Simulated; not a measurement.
System: As2Te3, space group C2/m (No. 12), 10 atoms in the primitive cell; at the first pressure, a = 7.75 Å, b = 7.75 Å, c = 10.13 Å, α = 95.73°, β = 95.73°, γ = 30.42°. Cell and atoms are relaxed at each pressure. Computed with an electronic-structure code: PBE, built-in PAW, no spin polarisation, no spin-orbit coupling, 5×5×3 k mesh, 420 eV cutoff, Fermi-Dirac smearing of 0.05 eV.

**How will the gap change from 0 GPa to 10 GPa?**

The gap falls from 0.56 eV at 0 GPa to 0.16 eV at 5 GPa and closes on the mesh between 5 GPa and 10 GPa.

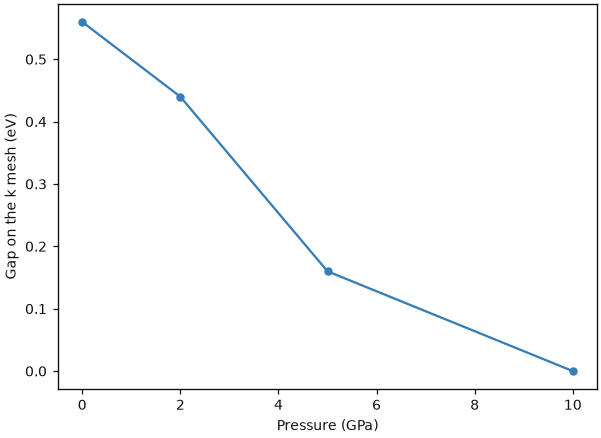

Smallest gap on the k mesh.

| pressure | gap (eV) | volume (Å³/atom) |
| --- | --- | --- |
| 0 GPa | 0.56 | 30.67 |
| 2 GPa | 0.44 | 27.95 |
| 5 GPa | 0.16 | 26.10 |
| 10 GPa | none | 24.23 |

Spin-orbit coupling is left out, which matters for Te and As. Odd divisions of the mesh miss points on the zone boundary, where band edges often lie, so the gap on the mesh can be too wide. LDA, GGA and most meta-GGA functionals understate gaps.

Cost: 4 timed runs behind this (PBE cell relaxation; inputs of 10 atoms) needed 79 s to 1.9 min of wall time each, on 4 threads of various AMD EPYC and Arm Neoverse processors. The hosts were shared, and the program was a development build.
